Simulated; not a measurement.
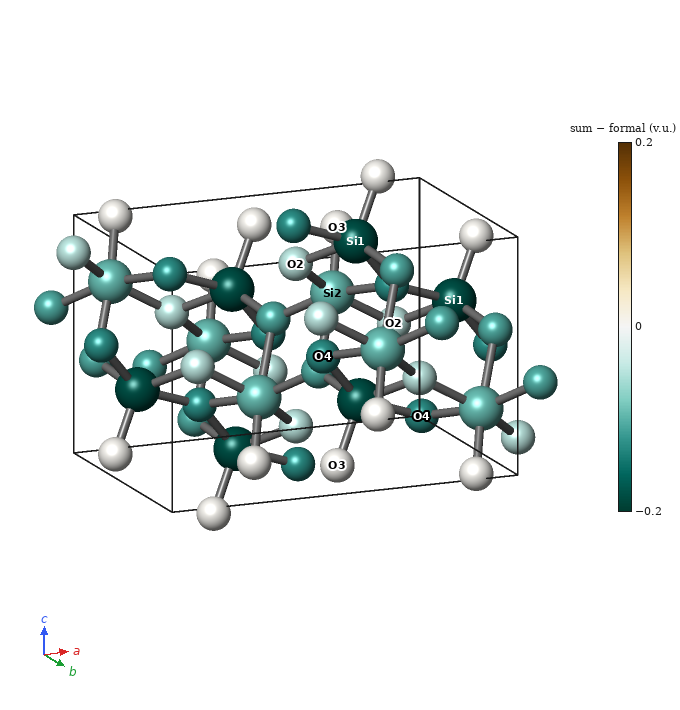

Atoms of SiO₂ (C2/m) coloured by their computed bond-valence sum less the size of their formal valence (view from a free direction).

Bond valence s = exp((R0 − d)/b), R0 fitted to published crystal structures with b = 0.37 Å; R0 in Å: Si4+–O 1.620.

Source of the atomic positions: coordinates from a relaxation with DFT PBE, scalar-relativistic, plane waves, PAW; the starting structure was generated, so it need not be a known form of this composition.

```yaml
crystal:
  lattice:
    - [10.59722, 0.00000, 0.00000]
    - [0.00000, 3.49264, 0.00000]
    - [-1.66151, 0.00000, 6.02615]
  atoms:
    - { symbol: Si, position: [0.81577, 0.00000, 0.76232] }
    - { symbol: Si, position: [0.60621, 0.50000, 0.70317] }
    - { symbol: Si, position: [0.68423, 0.50000, 0.23768] }
    - { symbol: Si, position: [0.89379, 0.00000, 0.29683] }
    - { symbol: O, position: [0.56512, 0.50000, 0.37943] }
    - { symbol: O, position: [0.64175, 0.00000, 0.69420] }
    - { symbol: O, position: [0.62028, 0.50000, 0.97563] }
    - { symbol: O, position: [0.93488, 0.00000, 0.62057] }
    - { symbol: O, position: [0.72191, 0.00000, 0.29242] }
    - { symbol: O, position: [0.87972, 0.00000, 0.02437] }
    - { symbol: O, position: [0.77809, 0.50000, 0.70758] }
    - { symbol: O, position: [0.85825, 0.50000, 0.30580] }
    - { symbol: Si, position: [0.31577, 0.50000, 0.76232] }
    - { symbol: Si, position: [0.10621, 0.00000, 0.70317] }
    - { symbol: Si, position: [0.18423, 0.00000, 0.23768] }
    - { symbol: Si, position: [0.39379, 0.50000, 0.29683] }
    - { symbol: O, position: [0.06512, 0.00000, 0.37943] }
    - { symbol: O, position: [0.14175, 0.50000, 0.69420] }
    - { symbol: O, position: [0.12028, 0.00000, 0.97563] }
    - { symbol: O, position: [0.43488, 0.50000, 0.62057] }
    - { symbol: O, position: [0.22191, 0.50000, 0.29242] }
    - { symbol: O, position: [0.37972, 0.50000, 0.02437] }
    - { symbol: O, position: [0.27809, 0.00000, 0.70758] }
    - { symbol: O, position: [0.35825, 0.00000, 0.30580] }
```

Site labels: Si1 at 0.816, 0.000, 0.762; Si2 at 0.606, 0.500, 0.703; O1 at 0.565, 0.500, 0.379; O2 at 0.642, 0.000, 0.694; O3 at 0.620, 0.500, 0.976; O4 at 0.722, 0.000, 0.292.

**Which site departs most from its formal valence?**

Si1, whose sum is 3.82 against 4: it is underbonded, its bonds being long for the ion.

**Give the sums of all sites.**

| site | x, y, z | formal valence | bond-valence sum | difference |
| --- | --- | --- | --- | --- |
| Si1 | 0.816, 0.000, 0.762 | +4 | 3.82 | -0.18 |
| Si2 | 0.606, 0.500, 0.703 | +4 | 3.91 | -0.09 |
| O1 | 0.565, 0.500, 0.379 | −2 | 1.89 | -0.11 |
| O2 | 0.642, 0.000, 0.694 | −2 | 1.95 | -0.05 |
| O3 | 0.620, 0.500, 0.976 | −2 | 2.01 | 0.01 |
| O4 | 0.722, 0.000, 0.292 | −2 | 1.87 | -0.13 |

**Is the structure strained by this measure?**

The global instability index (root mean square of the differences over all atoms) is 0.11 v.u.: moderate strain, common in real structures. Cells relaxed with PBE tend to have slightly long bonds, which would lower such sums; a cell held at other lengths needn't follow.

The PBE cell relaxation behind this (12 atoms in its input) took 2 min of wall time on 2 threads (processor not recorded). The program was a development build.
